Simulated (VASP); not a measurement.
**Si (slab): density, localisation and related maps**

```yaml
crystal:
  lattice:
    - [7.67511, 0.00000, 0.00000]
    - [0.00000, 3.83755, 0.00000]
    - [0.00000, 0.00000, 14.27034]
  atoms:
    - { symbol: Si, position: [0.59500, 0.50000, 0.39242] }
    - { symbol: Si, position: [0.25000, 0.00000, 0.54754] }
    - { symbol: Si, position: [0.00000, 0.00000, 0.45246] }
    - { symbol: Si, position: [0.34500, 0.50000, 0.64962] }
    - { symbol: Si, position: [0.90500, 0.50000, 0.35038] }
    - { symbol: Si, position: [0.75000, 0.00000, 0.54754] }
    - { symbol: Si, position: [0.50000, 0.00000, 0.45246] }
    - { symbol: Si, position: [0.65500, 0.50000, 0.60758] }
```

Not relaxed (largest force 1.9 eV/Å).

The calculation used VASP 6.6.1, Kohn-Sham DFT of a periodic cell, LDA, VASP PAW LDA potentials, recommended.

The density is the valence pseudo-density of a PAW calculation; it isn't the true density close to the nuclei.

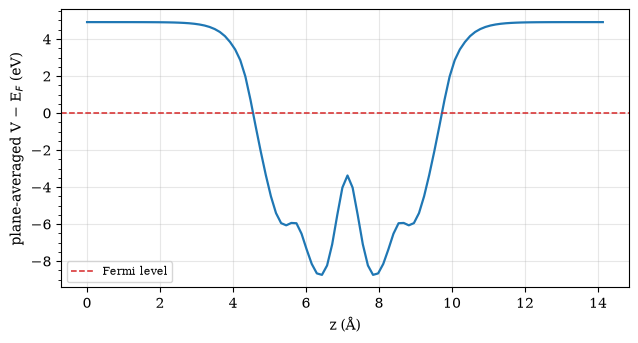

Figure 1. Plane average of the electrostatic potential energy of an electron across the slab.

### How far above the Fermi level of the calculation is the vacuum level?

4.9 eV.

### What are the slab's thickness and the vacuum gap?

The outermost nuclei are 4.3 Å apart, in 6 atomic planes; the rest of the cell's height, 10.0 Å, is vacuum.

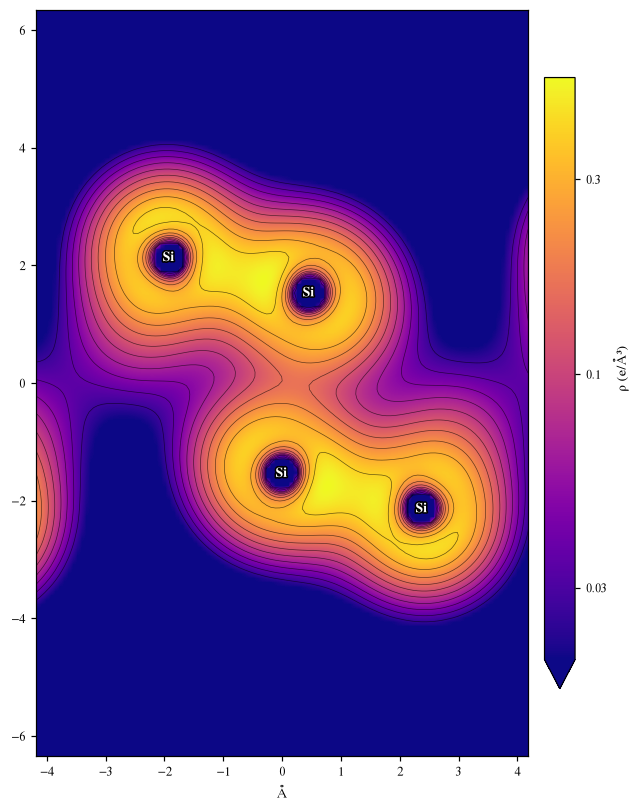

Figure 2. Valence charge density (pseudo) on the (010) plane of the calculation cell, a cut from vacuum to vacuum.

### Interpret the plot.

The section cuts through Si sites.
Si–Si (2.45 Å): ρ at the midpoint is about 0.47 e/Å³.
The density dies away to nearly zero in the vacuum.

Timing: the VASP run behind this needed 22 s on 2 MPI ranks of Intel Xeon Platinum 8259CL (Skylake/Cascade Lake). The command was `mpirun -np 2 vasp_std > vasp.out`. The host was shared with other jobs, which can slow a run.
